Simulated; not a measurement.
System: NaHg₂, space group P6/mmm (No. 191).

Structure:
```
CELL_PARAMETERS angstrom
4.95600 0.00000 0.00000
-2.47800 4.29202 0.00000
0.00000 0.00000 3.09236
ATOMIC_POSITIONS crystal
Na 0.00000 0.00000 0.00000
Hg 0.33333 0.66667 0.50000
Hg 0.66667 0.33333 0.50000
```

Method: mode Grüneisen parameters, minus d ln(frequency) over d ln(volume), from cells at 0.98 and 1.02 times the rest volume with shape and atoms relaxed, modes matched by rank; plane waves with PAW datasets, Γ-centred k mesh. Level: LDA, no spin polarisation.

- wave cutoff: 420 eV
- k mesh: 12×12×14
- occupations: Fermi–Dirac
- smearing width: 0.15 eV
- phonon method: linear response
- q mesh: 1×1×1

Describe the result: the mode Grüneisen parameters against frequency.

They run from 0.49 to 2.26; none is negative, so every mode shown stiffens under compression.

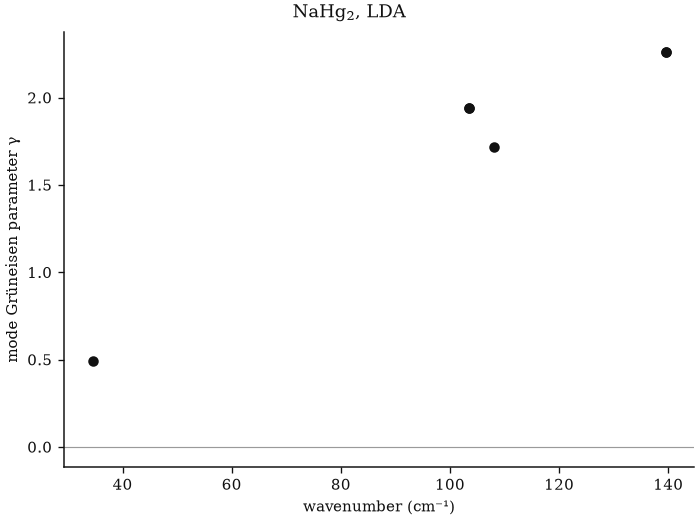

Caveats: metal sensitive to the k mesh.

Time and hardware: 6 timed runs behind this took 48 s to 5 min of wall time each (median 2.7 min), on one thread of Arm Neoverse V1 or Arm Neoverse V2. The hosts were shared with other jobs. The program was a development build.
